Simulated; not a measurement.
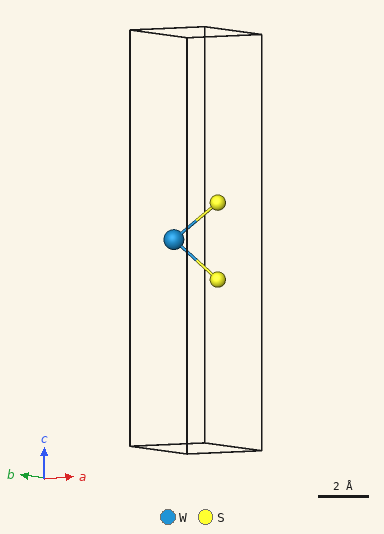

Shown here is a ball-and-stick view of the crystal, taken from the side at a slight tilt. Thin lines show the simulation cell, with boundary atoms drawn in all their periodic places.

```xyz
3
Lattice="3.1458 0.0000 0.0000 -1.5729 2.7243 0.0000 0.0000 0.0000 16.9534" Properties=species:S:1:pos:R:3 pbc="T T T"
W     0.0000    1.8162    8.4767
S     1.5729    0.9081    6.9098
S     1.5729    0.9081   10.0436
```

Setup: DFT PBEsol, scalar-relativistic, plane waves, PAW; a cutoff energy of 420 eV, a 12×12×2 k-point grid, Gaussian smearing of 0.02 eV, no spin polarisation.

### State the Bader charges by element.

W +1.33 e; S -0.66 e.

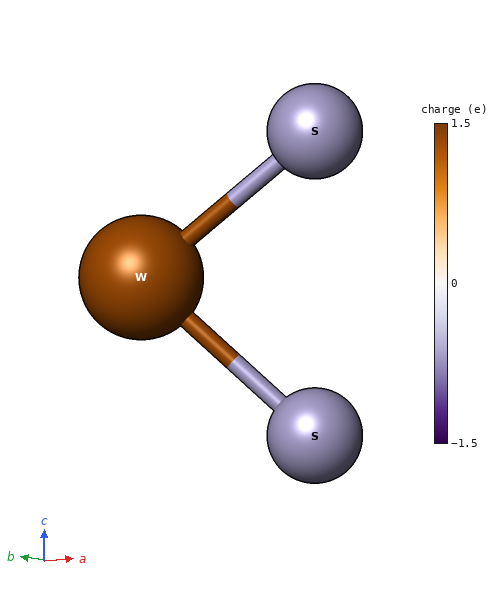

The atoms coloured by those charges.

It goes back to a structure listed in the Materials Project. Earlier steps of the study may have refined or changed the cell and positions. A calculation with the program used it as input.

Timing: the PBEsol single point behind this (3 atoms in its input) took 72 s on one thread of Intel Xeon Platinum 8375C (Ice Lake), with a peak memory of 0.55 GiB. The host was shared with other jobs. The program was a development build.
